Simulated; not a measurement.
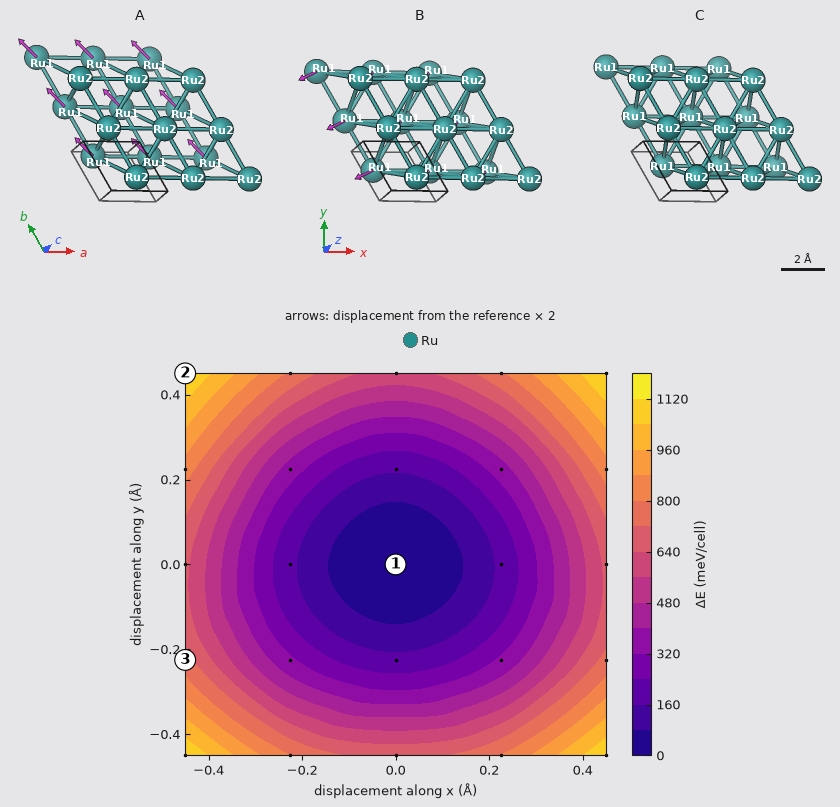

Energy scan for solid Ru (P6_3/mmc), in which Ru1 (one in each cell of 2 atoms) is moved over the plane of the Cartesian directions x and y, all else fixed. The map is interpolated between the computed points (dots). The frames are shuffled; each belongs to one numbered point. A ball-and-stick model of the cell of the calculation, repeated 3 × 3 × 1 with one cell outlined, seen nearly along the normal of the scanned plane. Purple arrows: displacements from the reference.

All numbers below come from an electronic-structure code, DFT PBE, scalar-relativistic, plane waves, PAW. Settings: plane-wave cutoff 420 eV; k-point mesh 24 × 24 × 12; occupations gaussian; smearing width 0.15 eV; no spin polarisation. Energies (free energies at the smearing named) are counted from the cell as listed in its source, which wasn't relaxed.

> Which frame belongs to which numbered point?

Point 1 is frame C, at (0.000, 0.000) and 0 meV/cell; 2 is frame A, at (−0.450, 0.450) and 1123 meV/cell; 3 is frame B, at (−0.450, −0.225) and 747 meV/cell. In pairs of (displacement along x (Å); displacement along y (Å)): the lowest computed point lies at (0.000, 0.000) (0 meV/cell), the highest at (−0.450, 0.450), (0.450, 0.450) (1123 meV/cell).  Over the ranges scanned the energy rises by about as much along both axes.

Cost: 15 of the runs behind this (PBE single point; inputs of 2 atoms) took 8.3 to 43 s of wall time each (median 30 s), on one thread of Intel Xeon Platinum 8488C (Sapphire Rapids). Launch command: `dft run input.yaml --threads 1 --pin off --max-ram 2560MiB --backend cpu --events-out ev --progress --plain --runs-dir out`. The hosts were shared with other jobs. The program was a development build.
